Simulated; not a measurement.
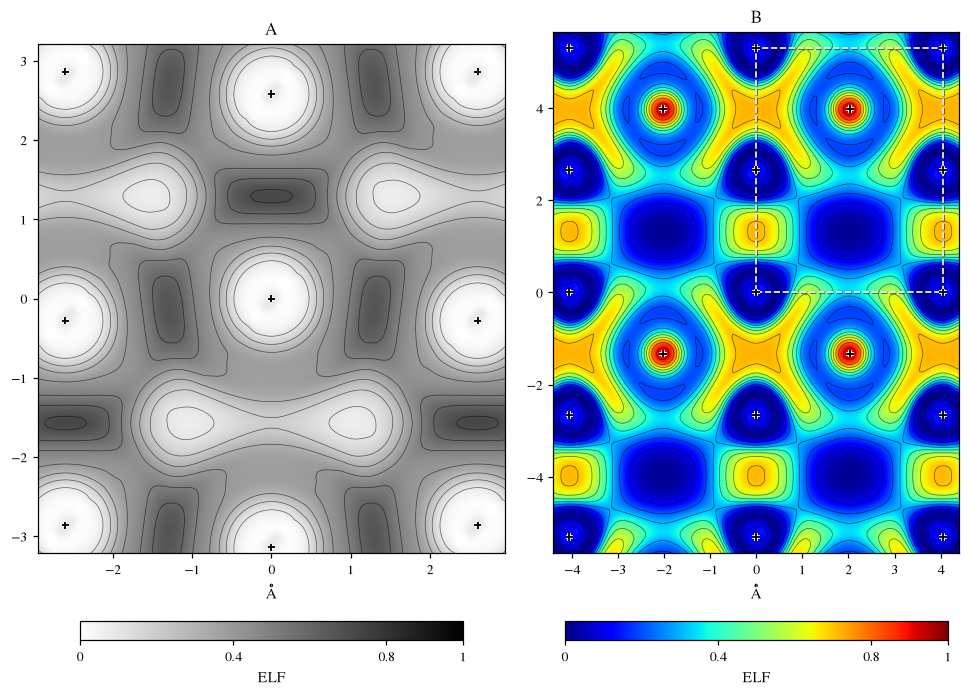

The ELF of 2 systems, each on a plane through atoms (crosses mark nuclei in the plane).

These are results of DFT r2SCAN, scalar-relativistic, plane waves, PAW, not measurements.

System 1: Ge, the (001) plane of the conventional cell. Space group Fmmm; a cell that goes back to a database of computed crystals (as listed there, or changed since), not necessarily the ambient phase.

System 2: Al₂Cu, the (010) plane of the conventional cell. Space group I4/mmm; a structure from a database of computed crystals, not necessarily the ambient phase; changed on purpose from its base cell (strain -0.0750 x Voigt [0, 0, 1, 0, 0, 0], atoms carried along); computed pressure about 10 GPa in this cell; computed without spin polarisation.

```
CELL_PARAMETERS angstrom
4.05472 0.00000 0.00000
0.00000 4.05472 0.00000
0.00000 0.00000 5.30393
ATOMIC_POSITIONS crystal
Al 0.00000 0.50000 0.25000
Al 0.50000 0.00000 0.75000
Al 0.50000 0.00000 0.25000
Al 0.00000 0.50000 0.75000
Cu 0.00000 0.00000 0.50000
Cu 0.50000 0.50000 0.00000
```

> Which map belongs to which system?

Panel A is system 1, Ge: the plane holds Ge. Ge–Ge (2.58 Å): the ELF peaks at about 0.70 between the atoms. Panel B is system 2, Al₂Cu: the plane holds Al and Cu. Al–Cu (2.42 Å): the ELF peaks at about 0.70 between the atoms.

Wall time of the runs: r2SCAN single point (3 atoms), 28 s on one thread of Intel Xeon at 2.7 GHz; r2SCAN cell relaxation (4 atoms), 5.3 min on 2 threads of Intel Xeon Platinum 8375C (Ice Lake). Launch command of the longer: `dft run input.yaml --threads 2 --pin off --max-ram 5120MiB --backend cpu --events-out ev --progress --plain --runs-dir out`. Each time covers all that its run computed. The hosts were shared, and the program was a development build.
